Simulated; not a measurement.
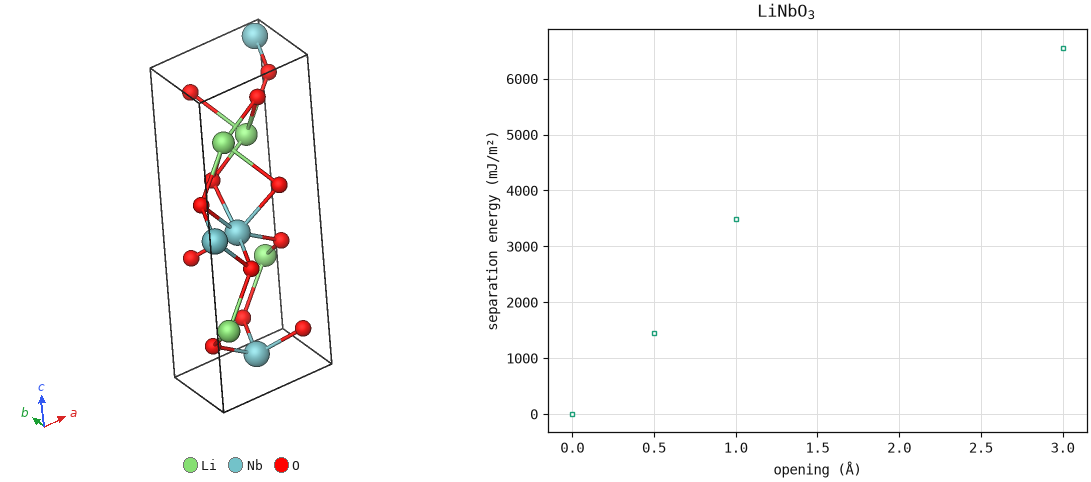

Plotted: separation energy against opening for LiNbO₃, space group R-3 (No. 148). The cell is drawn beside the plot.

The given structure:
```xyz
20
Lattice="-5.2090 0.0000 0.0000 -2.6045 -4.5111 0.0000 -2.6045 -1.5037 9.4773" Properties=species:S:1:pos:R:3 pbc="T T T"
Li   -4.5579   -2.6315    7.4398
Li   -7.1624   -4.1352    2.7012
Li   -1.9534   -1.1278    2.0375
Li   -7.1624   -4.1352    6.7761
Nb   -4.5579   -2.6315    4.4133
Nb   -9.7669   -5.6389    9.1519
Nb   -1.9534   -1.1278    5.0640
Nb   -4.5579   -2.6315    0.3254
O    -5.5850   -4.0051    1.1056
O    -2.9805   -2.5014    5.8443
O    -2.8548   -2.8342    1.1056
O    -5.4593   -1.3305    5.8443
O    -5.2339   -1.0552    1.1056
O    -5.2339   -4.0627    5.8443
O    -8.7398   -4.2653    8.3717
O    -3.5308   -1.2579    3.6331
O    -6.2610   -5.4362    8.3717
O    -6.2610   -2.4288    3.6331
O    -6.4864   -2.7041    8.3717
O    -3.8819   -4.2078    3.6331
```

Calculation: rigid opening of a crystal across a plane by lengthening cell vector c along the normal, one cut a cell, unrelaxed, by plane-wave density functional theory with PAW datasets, free energies less that of the undisturbed cell; scalar-relativistic. Level: r2SCAN, no spin polarisation.

```json
{"setting": "wave cutoff", "value": "500 eV"}
{"setting": "k mesh", "value": "5×5×3"}
{"setting": "occupations", "value": "Gaussian"}
{"setting": "smearing width", "value": "0.05 eV"}
{"setting": "k shift", "value": "(0, 0, 0) (mesh steps)"}
{"setting": "start", "value": "relaxed"}
{"setting": "height of the cut", "value": "0 (fraction of cell vector c)"}
```

From this curve and the settings, what does the calculation give for the traction and gap on the k mesh at the same points?

The traction goes from 0.00 GPa at opening 0.0 Å to 3.73 GPa at 3.0 Å, not monotonically, with a high of 42.87 GPa at 0.5 Å. The gap on the k mesh stays open and runs from 4.485 eV at opening 0.0 Å to 0.456 eV at 3.0 Å.

```tsv
opening (Å)	traction (GPa)	gap on the k mesh (eV)
0.0	0.00	4.485
0.5	42.87	4.052
1.0	35.57	3.185
3.0	3.73	0.456
```

Limits of the calculation: odd k mesh can miss points on the zone edge.

Timing: 4 of the runs behind this (r2SCAN single point; inputs of 20 atoms) took 44 to 74 s of wall time each, on 2 threads of Arm Neoverse V2. Launch command: `dft run input.yaml --threads 2 --pin off --max-ram 5120MiB --backend cpu --events-out ev --progress --plain --runs-dir out`. The hosts were shared with other jobs. The program was a development build.
